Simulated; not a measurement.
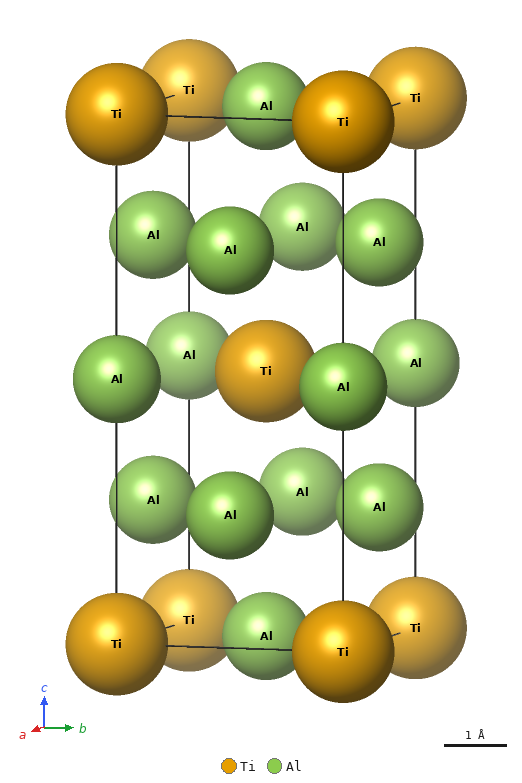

The image is a spheres-only drawing of a crystal, viewed slightly off an axis. The lines enclose the conventional unit cell; boundary atoms appear with their images.

TiAl3, space group I4/mmm (No. 139), a = 3.845 Å, b = 3.845 Å, c = 8.623 Å, α = 90.00°, β = 90.00°, γ = 90.00°. Provenance: a structure listed in the Materials Project. Earlier steps of the study may have refined or changed the cell and positions. It went into a calculation with the program.

This one geometry was computed with an electronic-structure code (DFT, plane waves, PAW) at three levels of theory: r2SCAN, LDA and PBE.

**Which level gives the highest pressure at this volume, and what does that say about its equilibrium volume?**

Highest: PBE (0.0 GPa), which points to the largest equilibrium volume. Lowest, with the smallest volume: LDA (-5.4 GPa). Levels within 0.5 GPa of each other can't be told apart.

**How does the band gap change with the level of theory?**

All levels give a metal.

**Collect the results in a table.**

| level | cutoff (eV) | k-mesh of the run's cell | gap (eV) | pressure (GPa) |
| --- | --- | --- | --- | --- |
| r2SCAN | 500 | 16×16×16 | metal | -2.0 |
| LDA | 420 | 16×16×16 | metal | -5.4 |
| PBE | 420 | 16×16×16 | metal | 0.0 |

Gaps are taken on the k-mesh, the band path or extra points of each run.

Wall-clock times with 4 atoms in the input: PBE single point, 96 s on one thread of Arm Neoverse V2; LDA single point, 2.4 min on one thread of AMD EPYC (Zen 3); r2SCAN single point, 4.1 min on one thread of AMD EPYC (Zen 3). Each time covers all that its run computed. The hosts were shared with other jobs. The program was a development build.
